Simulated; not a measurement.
# MgTl (Pm-3m): further runs, part 2 of 2

The steps go on from the part before.

**3. Relaxation of cell and atoms, PBE+D3(BJ)**

input.yaml reads:

```yaml
crystal:
  lattice:
    - [3.628, 0.0, 0.0]
    - [0.0, 3.628, 0.0]
    - [0.0, 0.0, 3.628]
  atoms:
    - { symbol: Tl, position: [0.5, 0.5, 0.5] }
    - { symbol: Mg, position: [0.0, 0.0, 0.0] }
hamiltonian:
  xc: pbe
  pseudopotentials: { kind: paw }
  dispersion: d3bj
kpoints:
  mp_grid: { grid: [7, 7, 7] }
scf:
  occupations: { method: fermi_dirac, width: 0.05 }
output:
  forces: true
  stress: true
  eigenvalues: true
relax:
  f_tol: 0.01
  max_steps: 40
  cell: { stress_tol: 0.05 }
```

Potentials or basis: built-in PAW.

On the command line:

```console
dft run input.yaml --threads 2 --pin off --max-ram 5632MiB --backend cpu --events-out ev --progress --plain --runs-dir out
```

The log of the run:

```text
Warning: RAYON_NUM_THREADS=2 ignored (pool sized by the plan → 2); use --threads N
Engine: dft, aarch64-unknown-linux-gnu
Pseudopotentials: kind: paw
Pseudopotential: Tl, paw, valence charge 13, recommended cutoff 420 eV (normal), Tl.paw
Pseudopotential: Mg, paw, valence charge 10, recommended cutoff 420 eV (normal), Mg.paw
Functional definition: PBE
  parameter kappa = 0.804
  parameter beta = 0.06672455060314922
  exchange = pbe_x(kappa = kappa, mu = beta*pi^2/3)
  correlation = pbe_c(beta = beta)
Crystal: 2 atoms, lattice volume = 47.753 Å³
Basis set: ecut = 420 eV, 925 PW (Γ), exchange–correlation on 50×50×50 points (8 copies of the dense FFT grid, shifted against one another)
Bands: 16, of which v1, the nominal top of the filled ones, is band 12 counted from 1 (11 counted from 0)
Symmetry: 48 space group operations
Space group: Pm-3m (ITA 221), of the structure as read, at distance tolerance 3.6e-5 Å
k-points: 20 of 343
Non-local potential: Tl, projectors of the file, l = 0: 2, l = 1: 2, l = 2: 2, l = 3: 1
Non-local potential: Mg, projectors of the file, l = 0: 3, l = 1: 2, l = 2: 1
PAW form: soft (Blöchl's): semilocal exchange-correlation on the pseudo side does not see the compensation charge
PAW one-centre angular grid: Tl, 590 points (default); XC on 64 Gauss nodes
PAW one-centre angular grid: Mg, 110 points (default); XC on 64 Gauss nodes
Initial density: superposition of atomic densities (neutral atoms: chi_scale 0, normalization atom), corrected by the library's trained network
Initial wavefunctions: pseudopotential atomic-orbital guess
Functional: x = pbe(κ = 0.804, μ = 0.2195149727645171), c = pbe(β = 0.06672455060314922)
SCF iter   1: F=—  HF=-13368.687340 eV  |F-HF|=—  |Δ(HF+E_count)|=         —  Δρ=2.56e-3  dr2=8.25e-3  ethr=1.77e-3  ⟨swp⟩=6.2  Hψ=1628  notcnv=0
preconditioner: auto → none  [insulator: Δε(μ)=0.376 eV  Ē_g=13.680 eV  σ=0.050 eV  W_gap=0.95  n_scr=6 (ndim 8)  ℏωp=20.8 eV  f_vac=0.000  D(μ)=0.25/eV (n_scr^D=0)  ε∞_Penn≈3.3]
SCF iter   2: F=—  HF=-13368.683676 eV  |F-HF|=—  |Δ(HF+E_count)|=   3.66e-3  Δρ=9.59e-4  dr2=5.67e-4  ethr=3.59e-5  ⟨swp⟩=2.1  Hψ=589  notcnv=0  defer=5
SCF iter   3: F=—  HF=-13368.683546 eV  |F-HF|=—  |Δ(HF+E_count)|=   1.31e-4  Δρ=3.52e-4  dr2=6.48e-5  ethr=2.47e-6  ⟨swp⟩=2.0  Hψ=417  notcnv=0  defer=5
SCF iter   4: F=—  HF=-13368.683563 eV  |F-HF|=—  |Δ(HF+E_count)|=   1.79e-5  Δρ=1.01e-4  dr2=2.86e-6  ethr=2.82e-7  ⟨swp⟩=2.0  Hψ=376  notcnv=0  defer=5
[... 36 lines left out ...]
basis re-selected at this cell: Δ(F+E_penalty+E_count) = +2.125e-4 eV, ΔP = +0.000 GPa vs the last step (what re-selecting the basis moved, of the pressure what is left beyond the Pulay correction that the steps carried, after the strain that the cell walked since its last selection, with what the two solves' SCF thresholds leave and, on support functions, any second-order correction that the steps lacked; it is no measure of the basis error at this ecutwfc). This SCF's stress stands 3.89e-3 GPa from its target on what of the cell is left free (relax.cell.stress_tol is 5.00e-2 GPa) and its largest allowed force component is 3.37e-29 eV/Å (relax.f_tol is 1.00e-2 eV/Å): within both
SCF converged after 5 iterations
Free energy (F): -13368.687188 eV
Harris-Foulkes:  -13368.687188 eV  (|F-HF|=0.00e0)
Internal energy: -13368.684506 eV  (E = F + TS)
E sigma→0 (E₀):  -13368.685847 eV
Entropy (-TS):   -0.002682 eV (-1.341 meV/atom)
Fermi energy:    9.623028 eV
--- Per-component energies (eV) ---
  E_band       = -327.388725
  E_kinetic    = 410.499906
  E_local      = -2390.869581  (includes V_loc(G=0)·N_el)
  E_nonlocal   = 412.082944
  E_hartree    = 861.846151
  E_xc         = -259.941024
  E_vxc        = -180.095933  (∫ρ·V_xc dr)
  E_paw        = -10457.566630  (= ΣΔE_a)
  E_vpaw       = -302.698388  (= ΣTr[D̂ρ^β])
  E_aug_tail   = 0.000031  (compensation charges beyond the density's cutoff)
  E_ewald      = -1944.049124
  E_disp       = -0.687178  (pairwise vdW)
  E_smearing   = -0.002682  (= −TS)
  E_closure    = -0.000000  (closes the sum)
  Σ components = -13368.687188   (vs F -13368.687188, Δ=0.00e0)
--- Forces (eV/Å), atoms counted from 1 ---
  atom   1  Tl    -0.00000000    -0.00000000     0.00000000
  atom   2  Mg     0.00000000    -0.00000000     0.00000000
  max |Σ_I F_I| component: 6.73e-29 eV/Å
--- Stress (GPa, compression-positive) ---
        0.003887       0.000000      -0.000000
        0.000000       0.003887      -0.000000
       -0.000000      -0.000000       0.003887
  P = ⅓ Tr σ = 0.0039 GPa (0.039 kbar)
--- Band table (eV; the first three rows and the last of 20) ---
  k-point 0: bands = ["-67.0170", "-33.7696", "-33.7696", "-33.7696", "-2.1492", "-2.1492", "-1.7693", "-1.7693", "-1.7693", "-0.0629", "12.1731", "12.1731", "12.1731", "13.3747", "15.0031", "15.0031"]
  k-point 1: bands = ["-67.0170", "-33.7703", "-33.7695", "-33.7695", "-2.1421", "-2.0911", "-1.7961", "-1.7961", "-1.7664", "0.1837", "9.8356", "12.4496", "12.4496", "14.1037", "15.1034", "17.1578"]
  k-point 2: bands = ["-67.0170", "-33.7720", "-33.7694", "-33.7694", "-2.1261", "-1.9715", "-1.8556", "-1.8556", "-1.7599", "0.9252", "7.1556", "13.2233", "13.2233", "14.7328", "15.3756", "19.0379"]
  k-point 19: bands = ["-67.0166", "-33.7727", "-33.7727", "-33.7727", "-2.0882", "-2.0813", "-2.0813", "-1.5852", "-1.5852", "5.5428", "9.1413", "9.3054", "9.3054", "11.6202", "12.2312", "12.2312"]
--- Relaxed structure (3 steps of the walk, 3 accepted, 1 SCFs on fresh bases) ---
  F+E_penalty+E_count = -13368.68718782 eV   max|allowed force component| = 3.366e-29 eV/Å   (the final SCF, on the basis selected at the relaxed cell)
  cell:  # Å, volume = 46.6111 Å³
    - [3.598844060274325, -2.4876595115001798e-34, -3.8518598887744713e-34]
    - [-1.8456828633711007e-34, 3.598844060274325, -6.419766481290786e-35]
    - [-3.8518598887744713e-34, -6.419766481290786e-35, 3.598844060274325]
  atoms:
    - { symbol: Tl, position: [0.49999999999999994, 0.49999999999999994, 0.49999999999999994] }
    - { symbol: Mg, position: [-3.1851101616106437e-34, 2.6542584680087694e-35, 1.7695056453396485e-35] }
```

Run time: 2.3 s. Hardware: 2 threads of Arm Neoverse V2, shared host; peak memory 0.29 GiB.

Results:

- Free energy: -13368.6872 eV
- Relaxed volume: 23.31 Å³/atom
- Relaxed cell: a = 3.599 Å, b = 3.599 Å, c = 3.599 Å, α = 90.00°, β = 90.00°, γ = 90.00°
- Space group after relaxing (to 0.05 Å): Pm-3m (No. 221)
- Energy gained by relaxing: 1.8 meV/atom
- Ionic steps: 4
- Pressure after relaxing: 0.0 GPa
- Band gap on the k mesh: none (metal or under the smearing width)

Step by step:
```csv
step,energy change (eV),largest force (eV/Å),volume (Å³)
1,0.0000,0.0000,47.75
2,-0.0038,0.0000,46.69
3,-0.0038,0.0000,46.61
4,-0.0036,0.0000,46.61
```

Final structure:
```
CELL_PARAMETERS angstrom
3.59884 0.00000 0.00000
0.00000 3.59884 0.00000
0.00000 0.00000 3.59884
ATOMIC_POSITIONS crystal
Tl 0.50000 0.50000 0.50000
Mg 0.00000 0.00000 0.00000
```

Levels at points of the mesh, in eV from the Fermi level:
| k point | band 8 | band 9 | band 10 | band 11 | band 12 | band 13 | band 14 | band 15 |
| --- | --- | --- | --- | --- | --- | --- | --- | --- |
| (0.00, 0.00, 0.00) | -11.39 | -11.39 | -9.69 | 2.55 | 2.55 | 2.55 | 3.75 | 5.38 |

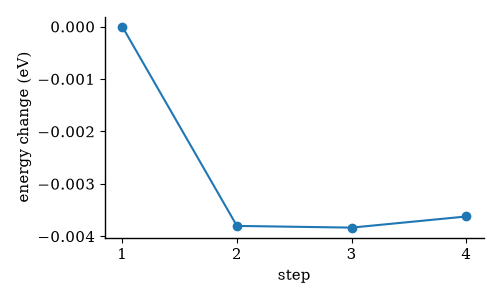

Energy along the run.

Caveat: the plane-wave basis is chosen anew once the cell has moved, so the energies of steps on either side of that aren't comparable; pairwise dispersion overbinds metals, which lowers pressure and volume.

**4. Relaxation of cell and atoms, PBE+D3(BJ)-ATM**

Edit input.yaml of step 3 so:

```diff
@@ -11,3 +11,3 @@
   pseudopotentials: { kind: paw }
-  dispersion: d3bj
+  dispersion: d3bjatm
 kpoints:
```

On the command line:

```console
dft run input.yaml --threads 2 --pin off --max-ram 5632MiB --backend cpu --events-out ev --progress --plain --runs-dir out
```

Run time: 1.9 s. Hardware: 2 threads of Arm Neoverse V2, shared host; peak memory 0.29 GiB.

It converged, with:

```yaml
Free_energy: -13368.6408 eV
Relaxed_volume: 23.50 Å³/atom
Relaxed_cell: a = 3.609 Å, b = 3.609 Å, c = 3.609 Å, α = 90.00°, β = 90.00°, γ = 90.00°
Space_group_after_relaxing_to_0.05_Å: Pm-3m (No. 221)
Energy_gained_by_relaxing: 0.9 meV/atom
Ionic_steps: 3
Pressure_after_relaxing: 0.0 GPa
Band_gap_on_the_k_mesh: none (metal or under the smearing width)
```

Step by step:
```tsv
step	energy change (eV)	largest force (eV/Å)	volume (Å³)
1	0.0000	0.0000	47.75
2	-0.0019	0.0000	47.00
3	-0.0018	0.0000	47.00
```

Final structure:
```
Tl Mg
1.0
     3.60891    0.00000    0.00000
     0.00000    3.60891    0.00000
     0.00000    0.00000    3.60891
Tl Mg
1 1
Cartesian
  1.8045 1.8045 1.8045
  0.0000 0.0000 0.0000
```

Levels at points of the mesh, in eV from the Fermi level:
| k point | band 8 | band 9 | band 10 | band 11 | band 12 | band 13 | band 14 | band 15 |
| --- | --- | --- | --- | --- | --- | --- | --- | --- |
| (0.00, 0.00, 0.00) | -11.38 | -11.38 | -9.63 | 2.54 | 2.54 | 2.54 | 3.68 | 5.37 |

Caveat: the plane-wave basis is chosen anew once the cell has moved, so the energies of steps on either side of that aren't comparable; pairwise dispersion overbinds metals, which lowers pressure and volume.

**5. Relaxation of cell and atoms, PBE+D4**

Edit input.yaml of step 4 so:

```diff
@@ -11,3 +11,3 @@
   pseudopotentials: { kind: paw }
-  dispersion: d3bjatm
+  dispersion: d4
 kpoints:
```

On the command line:

```console
dft run input.yaml --threads 2 --pin off --max-ram 5632MiB --backend cpu --events-out ev --progress --plain --runs-dir out
```

It took 2.5 s on 2 threads of Arm Neoverse V2, shared host; peak memory 0.29 GiB.

Results (log left out):

```yaml
Free_energy: -13368.5554 eV
Relaxed_volume: 23.64 Å³/atom
Relaxed_cell: a = 3.616 Å, b = 3.616 Å, c = 3.616 Å, α = 90.00°, β = 90.00°, γ = 90.00°
Space_group_after_relaxing_to_0.05_Å: Pm-3m (No. 221)
Energy_gained_by_relaxing: 0.4 meV/atom
Ionic_steps: 3
Pressure_after_relaxing: 0.0 GPa
Band_gap_on_the_k_mesh: none (metal or under the smearing width)
```

Step by step:
| step | energy change (eV) | largest force (eV/Å) | volume (Å³) |
| --- | --- | --- | --- |
| 1 | 0.0000 | 0.0000 | 47.75 |
| 2 | -0.0008 | 0.0000 | 47.28 |
| 3 | -0.0007 | 0.0000 | 47.28 |

Final structure:
```yaml
crystal:
  lattice:
    - [3.61587, 0.00000, 0.00000]
    - [0.00000, 3.61587, 0.00000]
    - [0.00000, 0.00000, 3.61587]
  atoms:
    - { symbol: Tl, position: [0.50000, 0.50000, 0.50000] }
    - { symbol: Mg, position: [0.00000, 0.00000, 0.00000] }
```

Levels at points of the mesh, in eV from the Fermi level:
```tsv
k point	band 7	band 8	band 9	band 10	band 11	band 12	band 13	band 14	band 15	band 16
(0.00, 0.00, 0.00)	-11.37	-11.37	-11.37	-9.59	2.53	2.53	2.53	3.63	5.35	5.35
```

Caveat: the plane-wave basis is chosen anew once the cell has moved, so the energies of steps on either side of that aren't comparable; pairwise dispersion overbinds metals, which lowers pressure and volume. Spin-orbit coupling is left out, which matters for the levels of Tl.

**6. Summary**

```csv
level,gap on the mesh (eV),pressure (GPa),relaxed volume (Å³/atom)
PBE,none,0.0,24.66
PBE+D3(BJ),none,0.0,23.31
PBE+D3(BJ)-ATM,none,0.0,23.50
PBE+D4,none,0.0,23.64
```

Alike in all rows: task relaxation of cell and atoms; potentials or basis built-in PAW; no spin polarisation; cell relaxed; k mesh 7 × 7 × 7; cutoff (eV) 420; smearing fermi-dirac 0.05 eV.

Caveats: the plane-wave basis is chosen anew once the cell has moved, so the energies of steps on either side of that aren't comparable; pairwise dispersion overbinds metals, which lowers pressure and volume (some runs).

Absolute energies hang on the potentials; compare differences alone.
